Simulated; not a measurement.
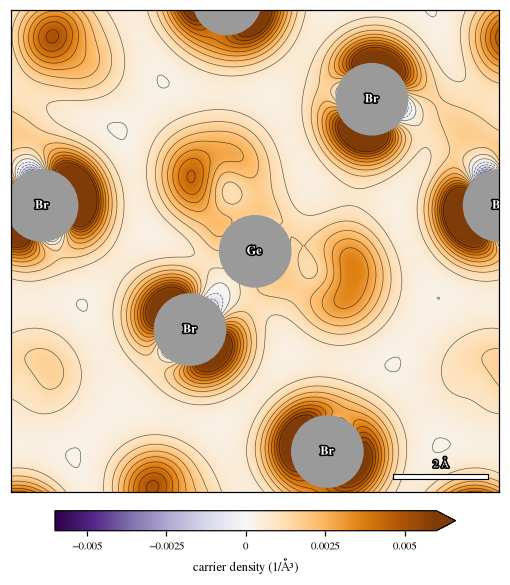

The picture shows: GeBr4. Where the hole sits when 0.25 electron is taken from the 20-atom cell of the calculation (uniform compensating background, atoms fixed); the change of density for each carrier, counted positive where the carrier is: a map on the (010) plane of the conventional cell, with grey discs over the atomic cores. Cores are masked to 0.8 Å (Ge) and 0.8 Å (Br).

Space group P2_1/c; not relaxed (largest force 0.6 eV/Å); the calculation finds a residual pressure of about 3 GPa at this fixed cell.

All numbers below come from DFT PBE, scalar-relativistic, plane waves, PAW.

Core electrons are frozen (PAW), so the fields are smoothed inside the atomic spheres.

> Describe the change of density.

Summed over atomic cells sized by the Bader volumes, the hole divides as Br over 95 % and Ge little; these cells fill 10 % (Ge) and 90 % (Br) of the volume. Over the whole cell, outside the cores, it is densest at the edge of the masked core of Br. The counter-flow of charge adds up to under 0.1 e for each carrier. These are shares of the net change, screening included; the states that take the carrier can be more concentrated.

Of two timed runs behind this (inputs of 20 atoms), the shorter needed 2.8 min of wall time and the longer 3.1 min, on 4 threads of Arm Neoverse N1. Launch command: `dft run input.yaml --threads 4 --pin off --max-ram 8192MiB --backend cpu --events-out ev --progress --plain --runs-dir out`. The hosts were shared, and the program was a development build.
